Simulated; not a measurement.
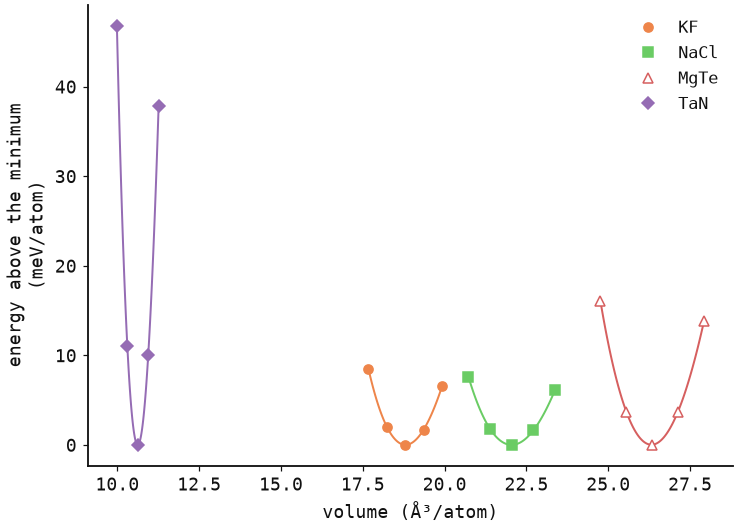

Computed with an electronic-structure code: third-order Birch-Murnaghan fit to density functional energies at scaled volumes of the given relaxed cell, shape and atoms relaxed at each volume; energies count from the fitted minimum; plane waves with PAW datasets, Γ-centred k mesh. Level: r2SCAN, no spin polarisation.

- wave cutoff: 500 eV
- occupations: Gaussian

Energy above the minimum against volume, with one curve for each compound, for KF, MgTe, NaCl and TaN (all in space group Fm-3m (No. 225)).

Settings that differ: KF: k mesh 8×8×8, smearing width 0.02 eV; NaCl: k mesh 8×8×8, smearing width 0.02 eV; MgTe: k mesh 8×8×8, smearing width 0.02 eV; TaN: k mesh 16×16×16, smearing width 0.1 eV.

The fitted equilibrium volumes, smallest first, are TaN 10.62, KF 18.80, NaCl 22.05, MgTe 26.32 Å³/atom. The fitted bulk moduli, smallest first, are NaCl 27, KF 35, MgTe 50, TaN 351 GPa.

Cost: 20 of the runs behind this (inputs of 2 atoms) took 1.9 to 24 s of wall time each (median 4.5 s), on one thread of Arm Neoverse V1 or Arm Neoverse V2. The hosts were shared with other jobs. The program was a development build.
